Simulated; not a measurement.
Si$_{31}$Pb (cell with a defect)

Input file:

```
crystal:
  lattice:
    - [-5.4338340904, -5.4338340904, -5.4338340904]
    - [5.4338340904, 5.4338340904, -5.4338340904]
    - [5.4338340904, -5.4338340904, 5.4338340904]
  atoms:
    - { symbol: Pb, position: [0.5, 0.75, 0.5] }
    - { symbol: Si, position: [0.5, 0.5, 0.75] }
    - { symbol: Si, position: [0.25, 0.75, 0.75] }
    - { symbol: Si, position: [0.5, 0.25, 0.0] }
    - { symbol: Si, position: [0.25, 0.5, 0.0] }
    - { symbol: Si, position: [0.0, 0.75, 0.0] }
    - { symbol: Si, position: [0.5, 0.0, 0.25] }
    - { symbol: Si, position: [0.25, 0.25, 0.25] }
    - { symbol: Si, position: [0.0, 0.5, 0.25] }
    - { symbol: Si, position: [0.75, 0.75, 0.25] }
    - { symbol: Si, position: [0.25, 0.0, 0.5] }
    - { symbol: Si, position: [0.0, 0.25, 0.5] }
    - { symbol: Si, position: [0.75, 0.5, 0.5] }
    - { symbol: Si, position: [0.0, 0.0, 0.75] }
    - { symbol: Si, position: [0.75, 0.25, 0.75] }
    - { symbol: Si, position: [0.75, 0.0, 0.0] }
    - { symbol: Si, position: [0.75, 0.75, 0.5] }
    - { symbol: Si, position: [0.75, 0.5, 0.75] }
    - { symbol: Si, position: [0.5, 0.75, 0.75] }
    - { symbol: Si, position: [0.75, 0.25, 0.0] }
    - { symbol: Si, position: [0.5, 0.5, 0.0] }
    - { symbol: Si, position: [0.25, 0.75, 0.0] }
    - { symbol: Si, position: [0.75, 0.0, 0.25] }
    - { symbol: Si, position: [0.5, 0.25, 0.25] }
    - { symbol: Si, position: [0.25, 0.5, 0.25] }
    - { symbol: Si, position: [0.0, 0.75, 0.25] }
    - { symbol: Si, position: [0.5, 0.0, 0.5] }
    - { symbol: Si, position: [0.25, 0.25, 0.5] }
    - { symbol: Si, position: [0.0, 0.5, 0.5] }
    - { symbol: Si, position: [0.25, 0.0, 0.75] }
    - { symbol: Si, position: [0.0, 0.25, 0.75] }
    - { symbol: Si, position: [0.0, 0.0, 0.0] }
  host:
    lattice:
      - [0.0, 2.7169170452, 2.7169170452]
      - [2.7169170452, 0.0, 2.7169170452]
      - [2.7169170452, 2.7169170452, 0.0]
    atoms:
      - { symbol: Si, position: [0.25, 0.25, 0.25] }
      - { symbol: Si, position: [0.0, 0.0, 0.0] }
basis:
  ecutwfc: 420
  xc_grid: 2
kpoints:
  mp_grid: { grid: [2, 2, 2], shift: [0.5, 0.5, 0.5] }
hamiltonian:
  xc: pbesol
scf:
  occupations: { method: gaussian, width: 0.02 }
output:
  forces: true
  stress: false
  eigenvalues: true
  charged_corrections: { defect_position: [0.5, 0.75, 0.5] }
  write_density: true
  write_potential: true
  elf: true
  volumetric_format: npy
relax:
  adjacent_minimum: "off"
  f_tol: 0.03
  max_steps: 40
```

Command:

```sh
dft run input.yaml --threads 8 --pin off --max-ram 16384MiB --backend cpu --events-out ev --progress --plain --runs-dir out
```

The fields are those of the run's last geometry, not of the input's.

Level of theory: DFT PBEsol, scalar-relativistic, plane waves, PAW.

The density is the valence pseudo-density of a PAW calculation; it isn't the true density close to the nuclei.

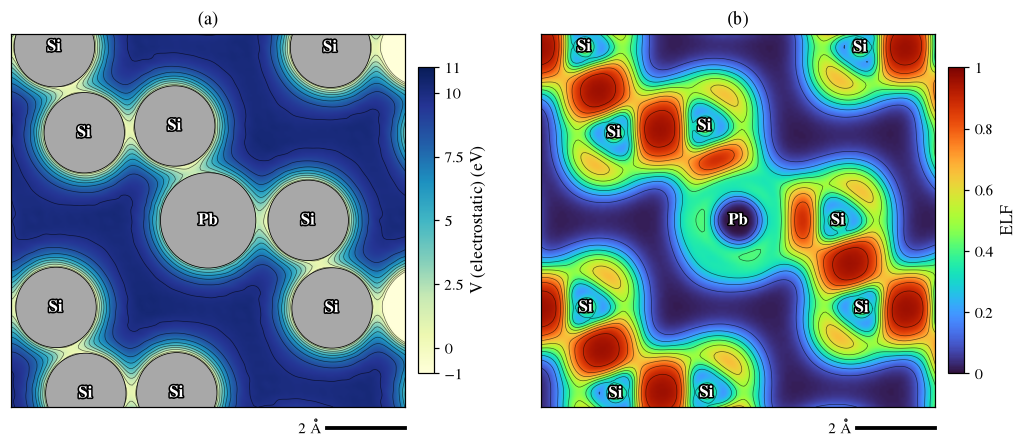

Figure 1. (a) electrostatic potential (local pseudopotential plus Hartree) felt by an electron; (b) ELF on the (001) plane of the calculation cell. Grey discs cover the atomic cores in the potential map.

What does the map show?

Answer.
- The section cuts through Pb and Si sites.
- Si–Si (2.33 Å): the ELF peaks at about 0.95 between the atoms, as expected for a shared electron pair.
- Si–Pb (2.57 Å): the ELF peaks at about 0.90 in the valence shell of Si, 0.9 Å from its nucleus, and is about 0.60 at the midpoint.
- Outside the cores the potential energy rises away from the atoms and is highest about 2.3 Å from the nearest atoms; its zero is arbitrary.

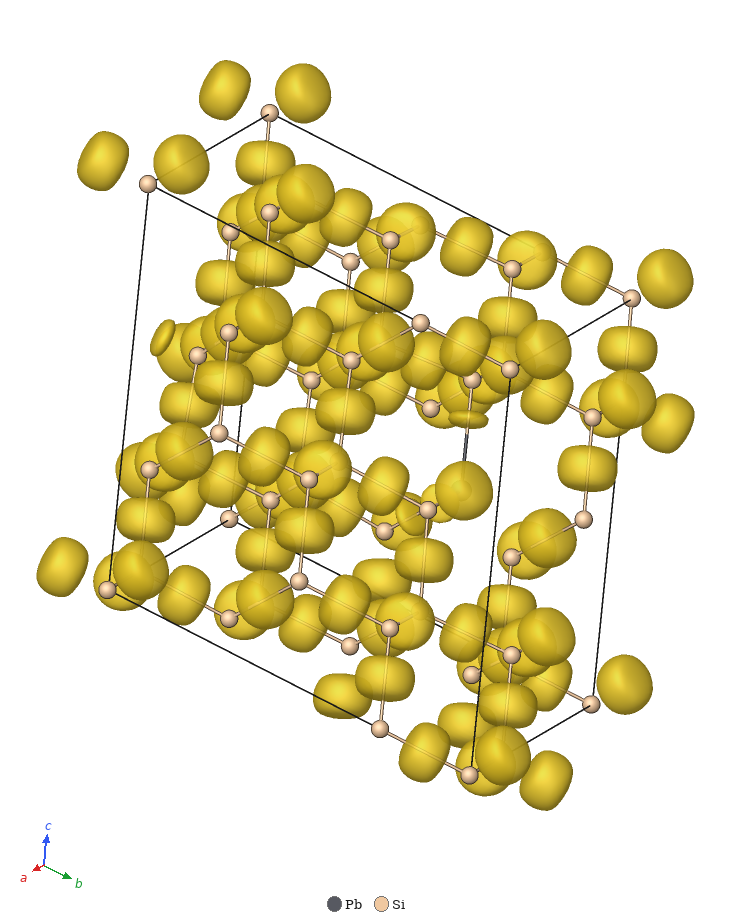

Figure 2. Isosurface of the ELF at 0.8 (yellow), seen slightly off an axis. Only the valence region is drawn (cores and ρ < 0.01 e/Å³ removed). Sticks mark near contacts.

Identify the bonds, lone pairs and shells in this picture.

Answer. The surface consists of 60 regions between bonded Si–Si atoms (shared pairs) and four lobes of the valence shell of Si pointing towards Pb (polar bonds), counted in one cell of 32 atoms. Regions shared between cells count once.

Does the calculation give a band gap?

Answer. It is gapped, with a Kohn–Sham gap of 0.96 eV at the computed k-points, an upper bound to the gap of this method.

Run time: the PBEsol relaxation behind this (32 atoms in its input) took 9.8 s on 8 threads of Arm Neoverse V2, with a peak memory of 1 GiB. The machine was shared with other jobs. The program was a development build.
